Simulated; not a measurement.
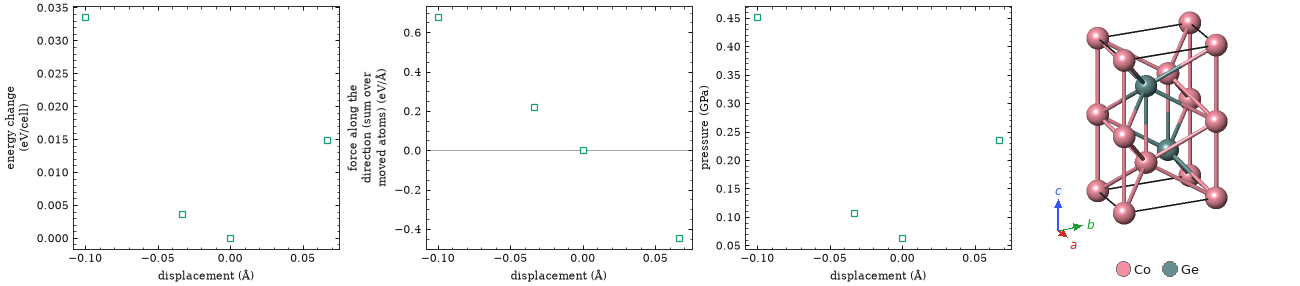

Calculation: one atom of a crystal moved along a line, all else fixed, by plane-wave density functional theory with PAW datasets, free energies less that of the undisturbed cell, pressure positive in compression; scalar-relativistic. Level: PBEsol, no spin polarisation.

```tsv
setting	value
wave cutoff	420 eV
k mesh	12×12×10
occupations	Gaussian
smearing width	0.15 eV
k shift	(0, 0, 0) (mesh steps)
start	relaxed
moved atom	2
direction	(0.7071, -0.7071, 0) (Cartesian unit vector)
```

Starting cell:
```yaml
crystal:
  lattice:
    - [3.94742, 0.00000, 0.00000]
    - [-1.97371, 3.41856, 0.00000]
    - [0.00000, 0.00000, 4.93151]
  atoms:
    - { symbol: Co, position: [0.66667, 0.33333, 0.25000] }
    - { symbol: Co, position: [0.00000, 0.00000, 0.50000] }
    - { symbol: Co, position: [0.00000, 0.00000, 0.00000] }
    - { symbol: Co, position: [0.33333, 0.66667, 0.75000] }
    - { symbol: Ge, position: [0.33333, 0.66667, 0.25000] }
    - { symbol: Ge, position: [0.66667, 0.33333, 0.75000] }
```

**Figure.** Energy change, force along the direction (sum over moved atoms) and pressure against displacement for Co₂Ge, space group P6_3/mmc (No. 194). The cell is drawn beside the plot.

The energy rises on both sides of the starting structure, which is therefore the lowest of these points. The energy change is 0.0335 eV/cell at displacement −0.1000 Å and 0.0148 eV/cell at 0.0667 Å; the lowest computed point is at displacement 0.0000 Å (0.0000 eV/cell). The force along the direction (sum over moved atoms) falls from 0.68 eV/Å at displacement −0.1000 Å to −0.45 eV/Å at 0.0667 Å, and changes sign near 0.000 Å. The pressure goes from 0.451 GPa at displacement −0.1000 Å to 0.235 GPa at 0.0667 Å, not monotonically, with a low of 0.063 GPa at 0.0000 Å.

Note: no spin polarisation, a magnetic state may lie lower.

Cost: 4 of the runs behind this (PBEsol single point; inputs of 6 atoms) took 11 s to 2 min of wall time each, on one thread of Intel Xeon 6975P-C (Granite Rapids). Launch command: `dft run input.yaml --threads 1 --pin off --max-ram 2560MiB --backend cpu --events-out ev --progress --plain --runs-dir out`. The hosts were shared with other jobs. The program was a development build.
